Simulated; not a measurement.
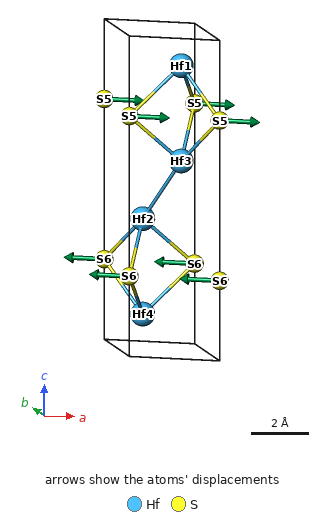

One vibrational mode of crystalline Hf₂S at the zone centre. The green arrows give the relative displacements of the atoms. The picture is a ball-and-stick view of the cell of the calculation, seen slightly off an axis.

Method: DFT LDA, scalar-relativistic, plane waves, PAW.

Input file:
```yaml
crystal:
  lattice:
    - [3.3128261918, 0.0, 0.0]
    - [-1.6564130959, 2.8689916404, 0.0]
    - [0.0, 0.0, 11.6063249229]
  atoms:
    - { symbol: Hf, position: [0.6666666667, 0.3333333333, 0.8988305112] }
    - { symbol: Hf, position: [0.3333333333, 0.6666666667, 0.3988305112] }
    - { symbol: Hf, position: [0.6666666667, 0.3333333333, 0.6011694888] }
    - { symbol: Hf, position: [0.3333333333, 0.6666666667, 0.1011694888] }
    - { symbol: S, position: [0.0, 0.0, 0.75] }
    - { symbol: S, position: [0.0, 0.0, 0.25] }
basis:
  ecutwfc: 420
kpoints:
  mp_grid: { grid: [12, 12, 4] }
hamiltonian:
  xc: lda
scf:
  occupations: { method: fermi_dirac, width: 0.15 }
output:
  eigenvalues: true
phonons:
  method: dfpt
  eigenvectors: true
```

Command:
```bash
dft run input.yaml --threads 2 --pin off --max-ram 6144MiB --backend cpu --events-out ev --progress --plain --runs-dir out
```

The frequencies depend somewhat on the k-mesh and the smearing.

Q: What mode is this, and where does it lie in the spectrum?

A: This is the E₂g mode (doubly degenerate; one member of the set is drawn) at 271 cm⁻¹, optical level 7 of 10, counted from below, Raman-active by symmetry. All motion is along a; atoms of one kind move against one another, with no net shift of any sublattice; the kinetic energy is shared as S 92 %, Hf 8 %.

A run of the LDA phonon calculation behind this took 6.4 min on 2 threads of Intel Xeon Platinum 8259CL (Skylake/Cascade Lake), with a peak memory of 3.8 GiB. The host was shared, and the program was a development build.
